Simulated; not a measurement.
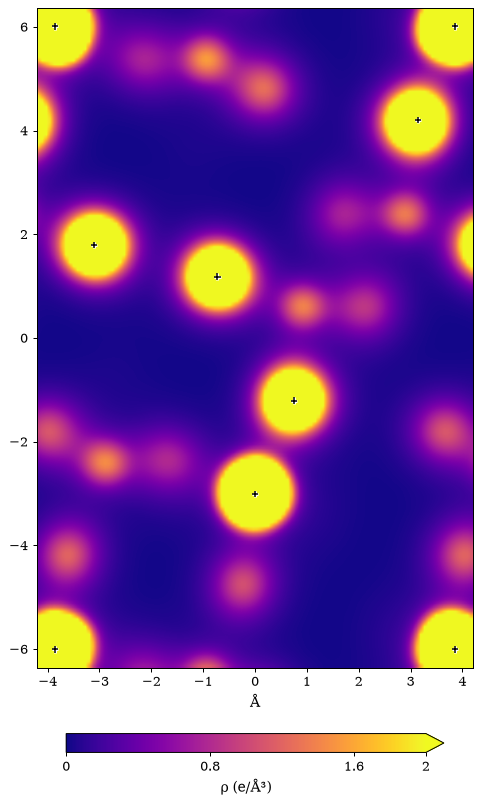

The valence charge density (pseudo) on a plane through atoms (crosses mark nuclei in the plane).

Level of theory: DFT PBE, scalar-relativistic, plane waves, PAW.

Candidates:
A. SrGa$_{15}$As$_{16}$ (cell with a defect), a = 9.95 Å, b = 9.95 Å, c = 9.95 Å, α = 109.47°, β = 109.47°, γ = 109.47°. Computed without spin polarisation.
B. Ti$_{9}$VO$_{20}$ (cell with a defect), a = 7.72 Å, b = 7.72 Å, c = 7.72 Å, α = 102.18°, β = 113.24°, γ = 113.24°. Spin-polarised.
C. Ti$_{9}$PO$_{20}$ (cell charge +1, with a compensating background) (cell with a defect), a = 7.72 Å, b = 7.72 Å, c = 7.72 Å, α = 102.18°, β = 113.24°, γ = 113.24°. Computed without spin polarisation.

### Which candidate gave the map?

Candidate B: Ti$_{9}$VO$_{20}$ on the (011) plane of the calculation cell, which holds V, Ti and O. Ti–O (1.95 Å): the density is about 0.72 e/Å³ at the midpoint.

Timing: 3 timed runs behind this (PBE relaxation; inputs of 30 to 32 atoms) took 39 to 99 s of wall time each, on 8 threads of Arm Neoverse V1. The hosts were shared with other jobs. The program was a development build.
